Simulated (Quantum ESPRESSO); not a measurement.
## Energy of C along an even scaling of the cell

System: C (P6₃/mmc, 4 atoms in the cell).
Method: Kohn-Sham DFT of a periodic cell, PBEsol, PseudoDojo 0.4.1 SR PBEsol standard, no spin polarisation (Quantum ESPRESSO 7.5).

The 7 runs differ only in the geometry, by an even scaling of the cell at fixed fractional positions. The structure derives from an entry of the Crystallography Open Database.

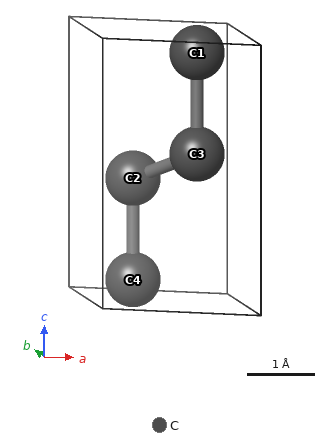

Figure 1. The structure of run 4 (ball-and-stick view of the cell of the calculation, seen slightly off an axis; atoms are numbered from 1 in the order of the input).

### Input of run 4
```
&CONTROL
  calculation = 'scf'
  prefix = 'pwscf'
  outdir = './tmp'
  pseudo_dir = './pseudo'
  tprnfor = .true.
  tstress = .true.
  disk_io = 'nowf'
/
&SYSTEM
  ibrav = 0
  nat = 4
  ntyp = 1
  ecutwfc = 82
  nbnd = 14
  occupations = 'smearing'
  smearing = 'fd'
  degauss = 0.00367493
/
&ELECTRONS
  conv_thr = 8d-10
  electron_maxstep = 120
  mixing_beta = 0.5
/
ATOMIC_SPECIES
C     12.0110 C.upf
CELL_PARAMETERS angstrom
   2.5221000000    0.0000000000    0.0000000000
  -1.2610500000    2.1842026709    0.0000000000
   0.0000000000    0.0000000000    4.1186000000
ATOMIC_POSITIONS crystal
C      0.6666666667    0.3333333333    0.9375000000
C      0.3333333333    0.6666666667    0.4375000000
C      0.6666666667    0.3333333333    0.5625000000
C      0.3333333333    0.6666666667    0.0625000000
K_POINTS automatic
12 12 7 0 0 0
```

Command:
```bash
OMP_NUM_THREADS=1 pw.x -in pw.in > pw.out
```

Lattice vectors (Å) and fractional positions of run 4:
```
   2.522100    0.000000    0.000000
  -1.261050    2.184203    0.000000
   0.000000    0.000000    4.118600
C   0.666667  0.333333  0.937500
C   0.333333  0.666667  0.437500
C   0.666667  0.333333  0.562500
C   0.333333  0.666667  0.062500
```

Run 3 differs from it as follows:
```diff
-   2.5221000000    0.0000000000    0.0000000000
-  -1.2610500000    2.1842026709    0.0000000000
-   0.0000000000    0.0000000000    4.1186000000
+   2.5051726443    0.0000000000    0.0000000000
+  -1.2525863222    2.1695431509    0.0000000000
+   0.0000000000    0.0000000000    4.0909575564
```

### Results, with one run withheld

| run | volume per atom (Å³) | free energy per atom, from the lowest run given (meV) | pressure (GPa) | gap on the mesh (eV) |
| --- | --- | --- | --- | --- |
| 1 | 5.332 | 27.52 | 28.84 | 2.97 |
| 2 | 5.445 | 10.98 | 17.61 | 3.05 |
| 3 | 5.559 | ? | ? | ? |
| 4 | 5.672 | 0.00 | −1.92 | 3.18 |
| 5 | 5.786 | 4.25 | −10.37 | 3.24 |
| 6 | 5.899 | 14.22 | −18.08 | 3.30 |
| 7 | 6.012 | 29.40 | −25.10 | 3.36 |

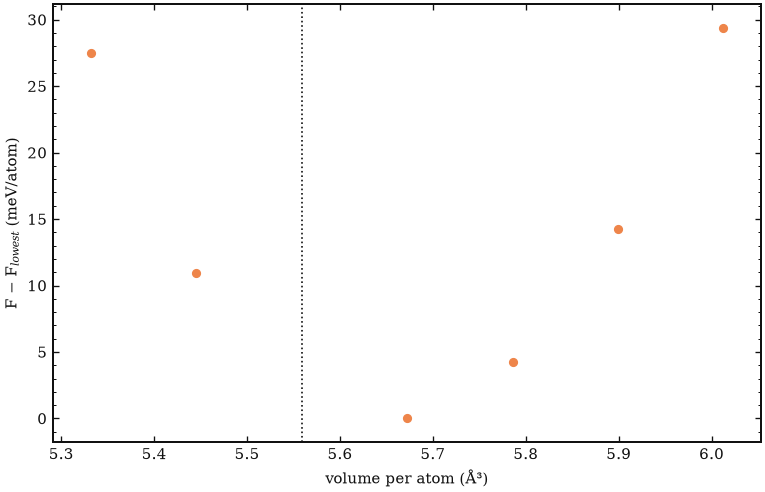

Figure 2. Free energy per atom of the runs given; the dotted line marks run 3.

What should run 3 give?

A cubic polynomial in V^(−2/3) (the Birch–Murnaghan form), fitted to the 6 runs given, misses them by at most 0.03 meV per atom. With x = V^(−2/3) − 0.31403 Å⁻², it reads F = 0.10924 − 427.59 x + 1.8041e+05 x² − 90270 x³ (meV per atom). At run 3 it gives 2.00 meV per atom, and the run itself gives 2.04. The slope of the fit gives a pressure −dF/dV of 7.59 GPa there, and the run prints 7.38 GPa. The two needn't agree exactly: the fit is approximate, and the printed stress carries an error of its own. The fit has its minimum at 5.651 Å³ per atom, where V d²F/dV² gives 451 GPa. Cell shape and fractional positions are held, so this is the stiffness under even scaling; the relaxed bulk modulus wasn't computed. The gap on the mesh goes, without turning, from 2.97 eV in run 1 to 3.36 eV in run 7; run 3 has 3.12 eV. These are gaps of this functional on this mesh, which can miss the band edges; they aren't the measured gap.

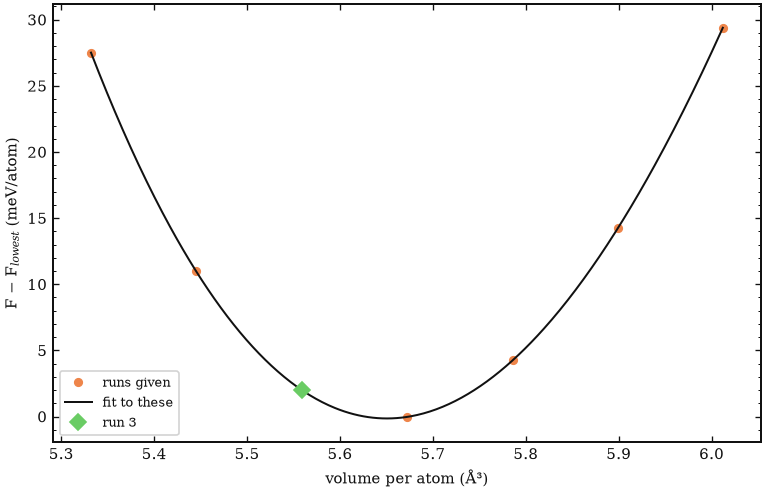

Figure 3. The fit and the withheld run.

### Some lines of the output (run 3)
```
[...]
     unit-cell volume          =     150.0471 (a.u.)^3
     number of k points=    76  Fermi-Dirac smearing, width (Ry)=  0.0037
     total energy              =     -48.02874443 Ry
     total energy              =     -48.02054658 Ry
     total energy              =     -48.02465124 Ry
     total energy              =     -48.02465804 Ry
     total energy              =     -48.02468634 Ry
     the Fermi energy is    15.3221 ev
!    total energy              =     -48.02468646 Ry
     The total energy is F=E-TS. E is the sum of the following terms:
     Computing stress (Cartesian axis) and pressure
          total   stress  (Ry/bohr**3)                   (kbar)     P=       73.81
```

Cost: 7 timed runs behind this (PBEsol single point; inputs of 4 atoms) took 23 to 27 s of wall time each (median 23 s), on one thread of Arm Neoverse V1. The hosts were shared with other jobs, which can slow a run.
